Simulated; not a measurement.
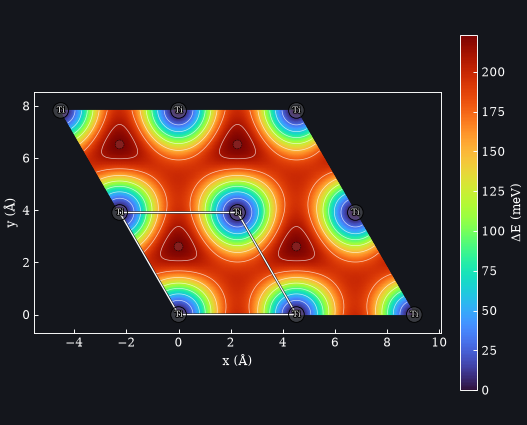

CO on a Ti(111) slab cut from the Im-3m phase, its upper half relaxed before the scan (6 atoms of substrate and one adsorbate in a 1 × 1 cell). CO (O end down) is moved over the surface cell at a fixed height above a rigid substrate; the origin of the map has the adsorbate above Ti6; the height is held at 2.70 Å. Places are given modulo a cell vector. The map is drawn in real space over the plane of the surface. The scan uses a 6 × 6 grid; 10 points were computed and 26 follow by symmetry. Energies: meV, counted from the lowest grid point. With one adsorbate in each 1 × 1 cell, its nearest image is 4.5 Å away, so neighbouring adsorbates interact. At a fixed height the lowest place need not be the adsorption site. The runs have no spin polarisation; a magnetic state may lie lower. The calculation used DFT PBE+D3(BJ), scalar-relativistic, plane waves, PAW. Settings: cutoff 420 eV, k-mesh 6×6×1, gaussian smearing 0.1 eV, no spin polarisation.

In the figure: a smooth colour map with a few white contour lines, labelled circles for the atoms of the top layer and small ones for the second layer, the outline of one cell of the 2 × 2 shown. Between grid points the surface is interpolated.

The lowest grid point is at the top site over a surface Ti atom, (0/6, 0/6) of the cell vectors. It is the only kind of minimum in the scanned range. The highest grid point, a threefold hollow over a second-layer Ti atom, (2/6, 4/6) of the cell vectors, lies 223 meV above the lowest. On the interpolated surface the easiest way out of the lowest well to its copy in the next cell or period passes a barrier of about 194 meV.

The scan is repeated with another setting: the height is held at 3.30 Å; all else is set up alike.

Question: What does this change do to the map?

Answer: The lowest place stays at the top site over a surface Ti atom, (0/6, 0/6) of the cell vectors. The span from the lowest to the highest grid point shrinks from 223 to 66 meV. The easiest pass out of the lowest well goes from about 194 to about 56 meV on the interpolated surfaces.

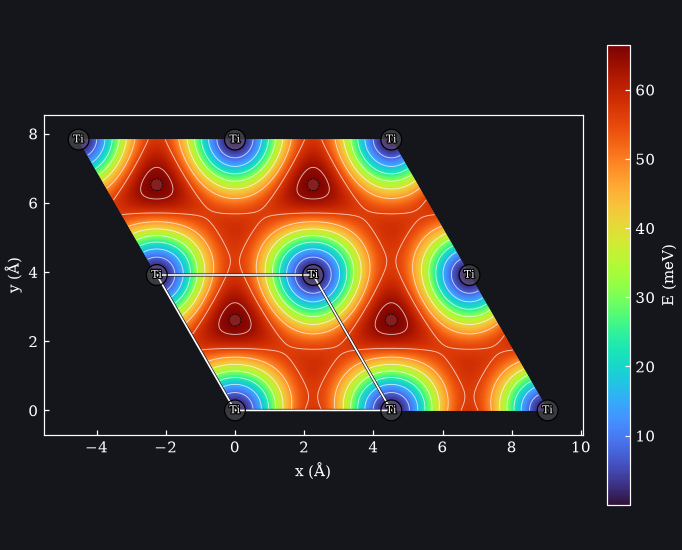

The map after the change, on a colour scale of its own. The picture shows a smooth colour map with a few white contour lines, labelled circles for the atoms of the top layer and small ones for the second layer, the outline of one cell of the 2 × 2 shown. Between grid points the surface is interpolated.

PAW datasets: the set soft_1.

Time and hardware: of two timed runs behind this (inputs of 8 atoms), the shorter took 11 min of wall time and the longer 12 min, on one thread of AMD EPYC 7R43 (Zen 3). Launch command: `dft run input.yaml --threads 1 --pin off --max-ram 3072MiB --backend cpu --events-out ev --progress --plain --runs-dir out`. The hosts were shared, and the program was a development build.
